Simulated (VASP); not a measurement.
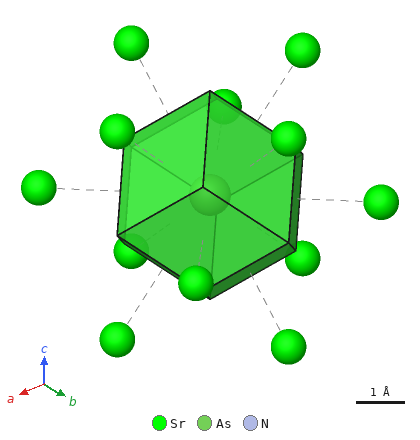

The polyhedron is the computed Voronoi (Dirichlet) cell of the central atom: each face lies in the plane that bisects the line to a neighbour. Central atom: As (1a) in Sr3AsN; faces take the colour of the neighbour behind them. Origin: a cell listed in the Materials Project, as set up for an electronic-structure calculation.

Sr3AsN, space group Pm-3m (No. 221), a = 5.096 Å, b = 5.096 Å, c = 5.096 Å, α = 90.00°, β = 90.00°, γ = 90.00°

| site | Wyckoff | x | y | z |
| --- | --- | --- | --- | --- |
| Sr | 3c | 0.5000 | 0.5000 | 0.0000 |
| As | 1a | 0.0000 | 0.0000 | 0.0000 |
| N | 1b | 0.5000 | 0.5000 | 0.5000 |

Question: Give the Voronoi index ⟨n3,n4,n5,n6,…⟩ (numbers of faces with 3, 4, 5, 6 … edges).

Answer: 12 faces, index ⟨0,12,0,0⟩: a rhombic dodecahedron, as in the face-centred cubic structure.

Question: What is the volume of this Voronoi cell?

Answer: 33.1 Å³, against a mean of 26.5 Å³ per atom in this structure.

Question: Which neighbours share a face with the central atom?

Answer: 12 Sr (100 % of the solid angle).

Timing: the PBE single point behind this (5 atoms in its input) took 50 s of wall time on one MPI rank of Intel Xeon Platinum 8488C (Sapphire Rapids). Launch command: `mpirun -np 1 vasp_std > vasp.out`. The host was shared with other jobs, which can slow a run.
